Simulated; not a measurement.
System: C, space group P6_3/mmc, 12 atoms in the cell.

```cif
data_structure
_symmetry_space_group_name_H-M 'P 1'
_symmetry_Int_Tables_number 1
_cell_length_a 2.5221
_cell_length_b 2.5221
_cell_length_c 12.3557
_cell_angle_alpha 90.000
_cell_angle_beta 90.000
_cell_angle_gamma 120.000
_cell_volume 68.06
loop_
_atom_site_label
_atom_site_type_symbol
_atom_site_fract_x
_atom_site_fract_y
_atom_site_fract_z
_atom_site_occupancy
C1 C 0.66667 0.33333 0.35417 1
C2 C 0.33333 0.66667 0.85417 1
C3 C 0.66667 0.33333 0.14583 1
C4 C 0.33333 0.66667 0.64583 1
C5 C 0.66667 0.33333 0.47917 1
C6 C 0.33333 0.66667 0.97917 1
C7 C 0.66667 0.33333 0.02083 1
C8 C 0.33333 0.66667 0.52083 1
C9 C 0.00000 0.00000 0.81250 1
C10 C 0.00000 0.00000 0.31250 1
C11 C 0.00000 0.00000 0.68750 1
C12 C 0.00000 0.00000 0.18750 1
```

Method: PBE, SPMS NC, no spin polarisation, no spin-orbit coupling, 12×12×3 k mesh, 1034 eV cutoff, Fermi-Dirac smearing of 0.05 eV.

What will the band structure and density of states look like? The path is Γ–M–K–Γ–A–L–H–A|L–M|K–H.

The material is gapped. The gap along this path is 4.42 eV and indirect, from the valence-band top at Γ to the conduction-band bottom between Γ and M; the smallest direct gap is 5.34 eV, at Γ. Two bands meet at the valence-band top at Γ: it is doubly degenerate (spin aside). The next level lies only 0.15 eV lower. The top valence band spans 4.8 eV and the lowest conduction band 1.9 eV. The direct gaps are 5.34 eV at Γ, 10.22 eV at K and 6.06 eV at A.

LDA, GGA and most meta-GGA functionals understate gaps. This is a hexagonal form of diamond, not graphite.

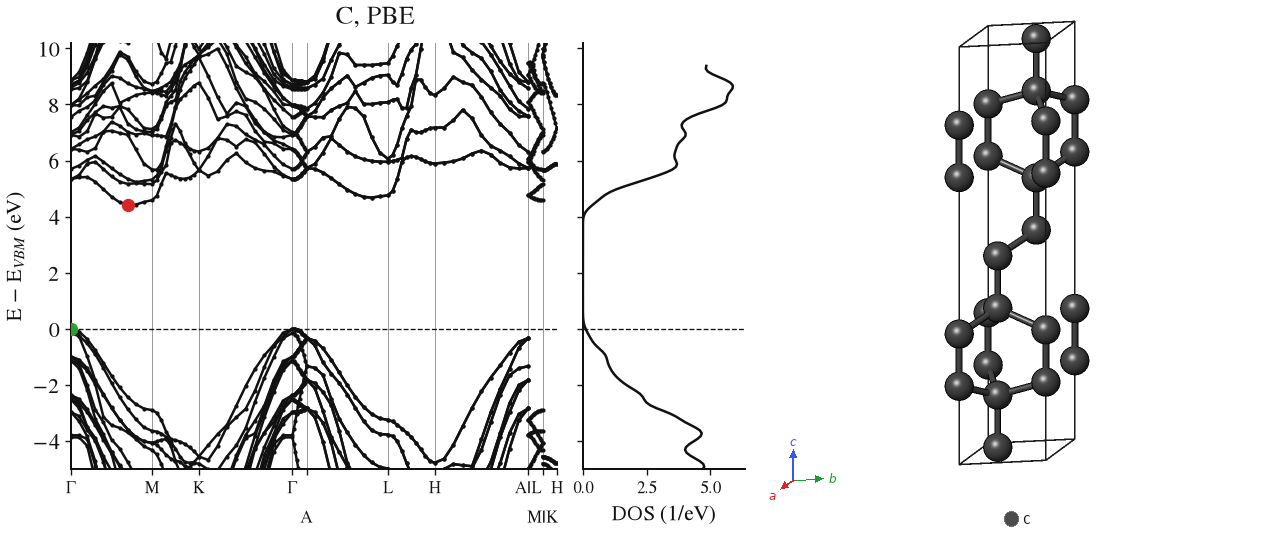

Band structure and density of states, beside the structure. Energies are counted from the top of the valence band. The DOS curve is built from the levels of the k mesh with Gaussians 0.55 eV wide, which also blur the band edges; ripples of that width can come from the mesh.

Timing: a run of the PBE band structure behind this (12 atoms in its input) needed 22 s of wall time on 4 threads of Arm Neoverse V1, with a peak memory of 1 GiB. The command was `dft run input.yaml --threads 4 --pin off --max-ram 11264MiB --backend cpu --events-out ev --progress --plain --runs-dir out`. The host was shared with other jobs. The program was a development build.
